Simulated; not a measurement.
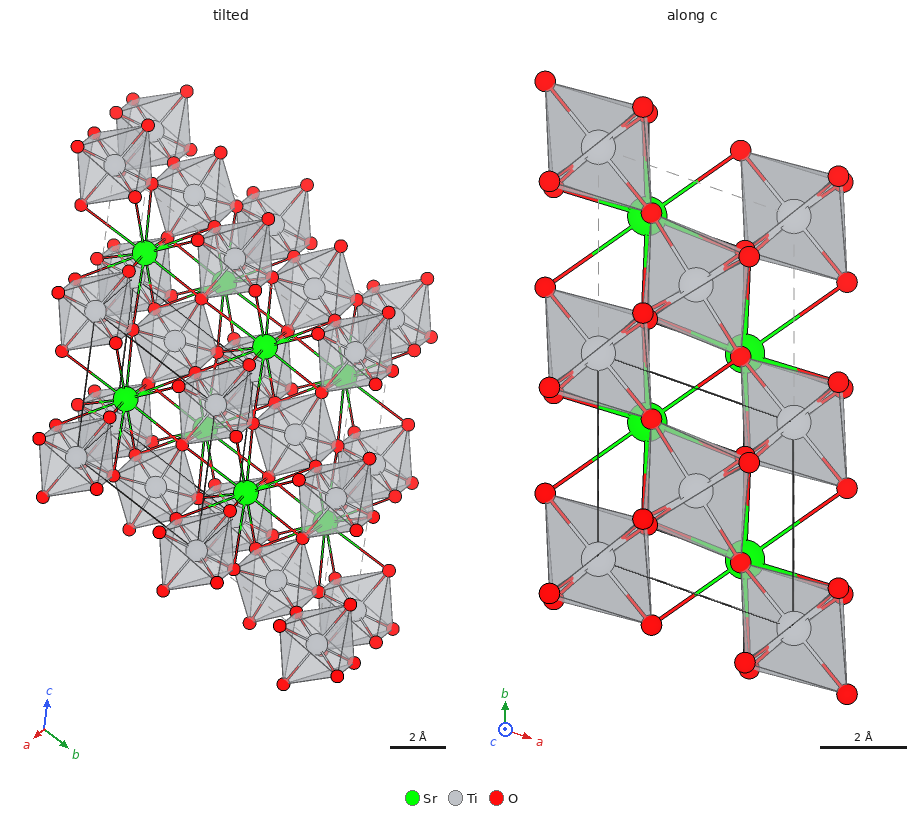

Structure drawing (polyhedral), viewed slightly off an axis and along the c axis. Solid lines give the simulation cell, repeated here 1×2×2 times. Some atoms of the next cells are drawn as well.

Input deck:
```yaml
crystal:
  lattice:
    - [-2.7777137596, 2.8054908972, 3.9464442078]
    - [2.7777137596, -2.8054908972, 3.9464442078]
    - [2.7777137596, 2.8054908972, -3.9464442078]
  atoms:
    - { symbol: Sr, position: [0.75, 0.25, 0.5] }
    - { symbol: Sr, position: [0.25, 0.75, 0.5] }
    - { symbol: Ti, position: [0.0, 0.0, 0.0] }
    - { symbol: Ti, position: [0.5, 0.5, 0.0] }
    - { symbol: O, position: [0.25, 0.25, 0.0] }
    - { symbol: O, position: [0.75, 0.75, 0.0] }
    - { symbol: O, position: [0.7281949606, 0.2281949606, 0.9563899212] }
    - { symbol: O, position: [0.2281949606, 0.2718050394, 0.5] }
    - { symbol: O, position: [0.2718050394, 0.7718050394, 0.0436100788] }
    - { symbol: O, position: [0.7718050394, 0.7281949606, 0.5] }
basis:
  ecutwfc: 420
kpoints:
  mp_grid: { grid: [8, 8, 8] }
hamiltonian:
  xc: pbe
scf:
  occupations: { method: gaussian, width: 0.05 }
output:
  forces: true
  stress: true
  eigenvalues: true
```
Run as:
```sh
dft run input.yaml --threads 2 --pin off --max-ram 5120MiB --backend cpu --events-out ev --progress --plain --runs-dir out
```

Setup: unnamed code, DFT PBE, scalar-relativistic, plane waves, PAW; wavefunction cutoff 420 eV, Brillouin-zone sampling on an 8×8×8 mesh, Gaussian smearing of 0.05 eV, no spin polarisation.

Metal or not?

A semiconductor at this level, with a gap of 1.89 eV on the k-mesh (the true edges may lie between mesh points, so the gap can be somewhat smaller).

Which way would the volume go on relaxing?

The computed pressure is -1.6 GPa (stretched: it would shrink). The stress isn't hydrostatic: its largest component is 3.0 GPa in size.

The starting point was a structure as deposited in the Crystallography Open Database. The cell was then strained or its atoms displaced on purpose. It was run through an electronic-structure code as a DFT input.

The PBE single point behind this (10 atoms in its input) took 38 s on 2 threads of Intel Xeon at 2.5 GHz (Skylake/Cascade Lake), with a peak memory of 0.72 GiB. The host was shared, so the time is rough. The program was a development build.
